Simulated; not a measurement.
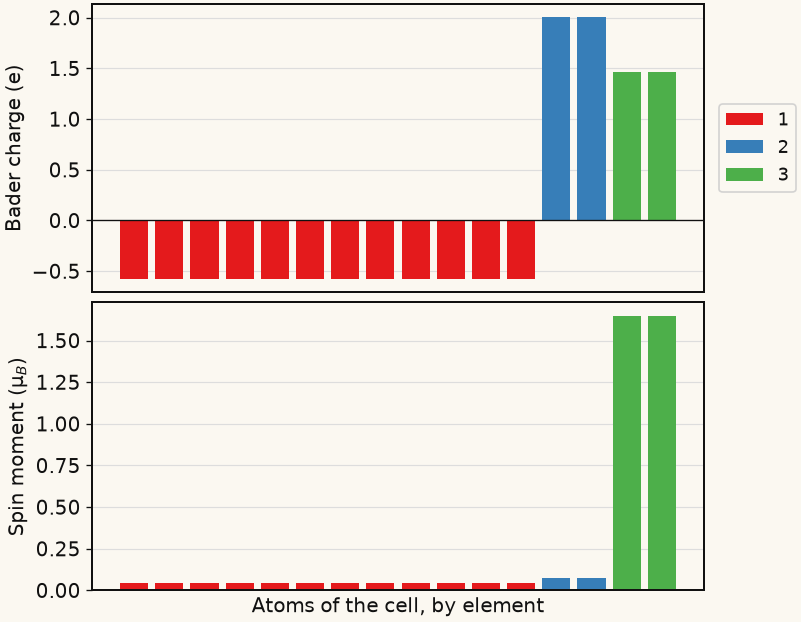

Bader charges of the atoms (positive: electrons lost), with their spin moments below.

System: NiPtF6, space group R-3, 16 atoms in the cell; a = 9.64 Å, b = 9.64 Å, c = 9.64 Å, α = 29.90°, β = 29.90°, γ = 29.90°.

Method: DFT with PBE, PAW plane waves, spin-polarised, 4×4×4 k mesh, 420 eV cutoff.

Which number is which element?

Answer. 1 is F; 2 is Pt; 3 is Ni. The Bader charges are Pt +2.00 e, Ni +1.47 e and F −0.58 e.

The atoms aren't at rest in this cell (largest force 1.1 eV/Å), so the relaxed material can differ. The cell is at 10 GPa in this functional. Spin-orbit coupling is left out, which matters for Pt.

Timing: the run behind this (16 atoms in its input) needed 90 s (wall time) on 2 threads (processor not recorded). The program was a development build.
